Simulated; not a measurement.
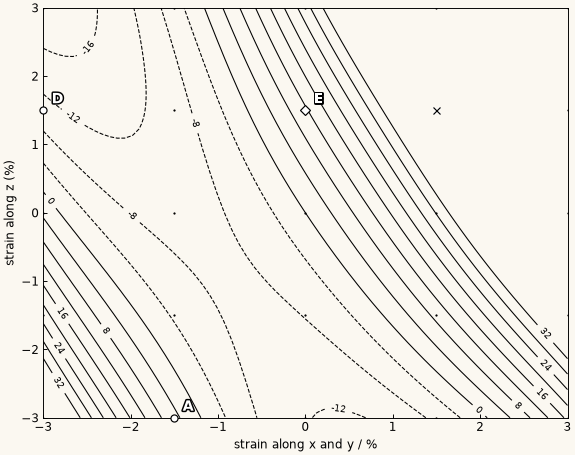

Pt (Im-3m, No. 229; 1 atom in the cell). The cell is strained homogeneously, by one strain along x and y and another along z, with fractional coordinates fixed (x, y and z along the cube axes). First axis: strain along x and y. Second axis: strain along z. The scan uses a 5 × 5 grid. At 1 point there is no value. Points are written as (first, second). Energies: meV/atom, counted from the unstrained cell. The reference cell is the one listed in the database, not relaxed at this level. Theory: DFT r2SCAN, scalar-relativistic, plane waves, PAW. Settings: cutoff 500 eV, k-mesh 22×22×22, gaussian smearing 0.15 eV, no spin polarisation.

Drawn: contour lines labelled in meV/atom (none above 32), crosses at grid points without a value, dots at the grid points, lettered points. Between grid points the surface is interpolated.

**Is D the lowest point of the computed grid?**

No. D lies 8 meV/atom above the lowest grid point, which is at (−3.0 %, 3.0 %).

**Rank the lettered points by energy, lowest first.**

D (−10 meV/atom), A (5 meV/atom), E (11 meV/atom).
